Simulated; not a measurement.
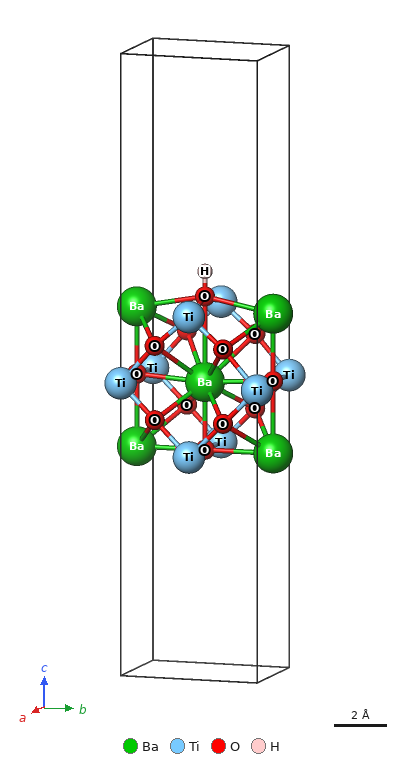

View slightly off an axis, drawn as a ball-and-stick model. The parallelepiped is the simulation cell.

The formula is Ba3Ti3HO7. Atoms per cell: 14 (3 Ba, 3 Ti, 1 H, 7 O).

The initial geometry was a structure as deposited in the Crystallography Open Database, from which, or from its relaxed cell, a slab was cut and an adsorbate added. The atoms were relaxed in a fixed cell with the program, DFT PBEsol, scalar-relativistic, plane waves, PAW, but for five held in place.

Some atoms were held in place while the others relaxed, and force components of up to 1.9 eV/Å remain on the held ones.

Cost: the PBEsol relaxation behind this (14 atoms in its input) took 4.7 min of wall time on 2 threads of Intel Xeon 6975P-C (Granite Rapids), with a peak memory of 1.4 GiB. The host was shared, and the program was a development build.
